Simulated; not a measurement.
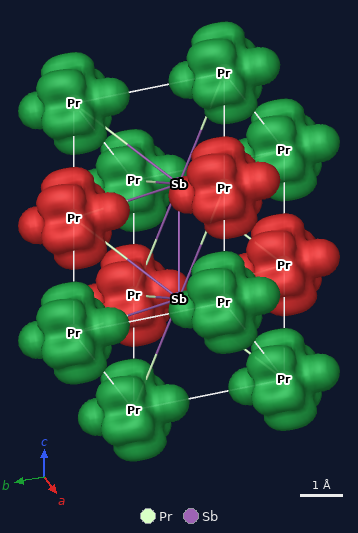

PrSb. Isosurfaces of the spin density (up minus down) at +0.04 (green) and −0.04 e/Å³ (red), seen at an oblique angle. Sticks mark near contacts.

Space group P4/mmm; started from the PrSb prototype; computed pressure about 20 GPa in this cell; the SCF solution may not be the lowest one; Hubbard U of 5 eV on Pr f only; spin-polarised.

Method: DFT PBE+U, scalar-relativistic, plane waves, PAW.

In a PAW calculation such maps are meaningful between the atoms, not at the nuclei.

Where is the spin, and how is it ordered?

The spin density sits on Pr: +2.1 μB and −2.1 μB in one cell of 4 atoms: antiferromagnetic in this solution, which needn't be the ground state, with every nearest magnetic neighbour opposed. The cell of the calculation (4 atoms) carries 0.0 μB of net spin moment.

Time and hardware: the PBE+U single point behind this (4 atoms in its input) needed 85 s on 4 threads of Arm Neoverse V1, with a peak memory of 0.97 GiB. The host was shared with other jobs. The program was a development build.
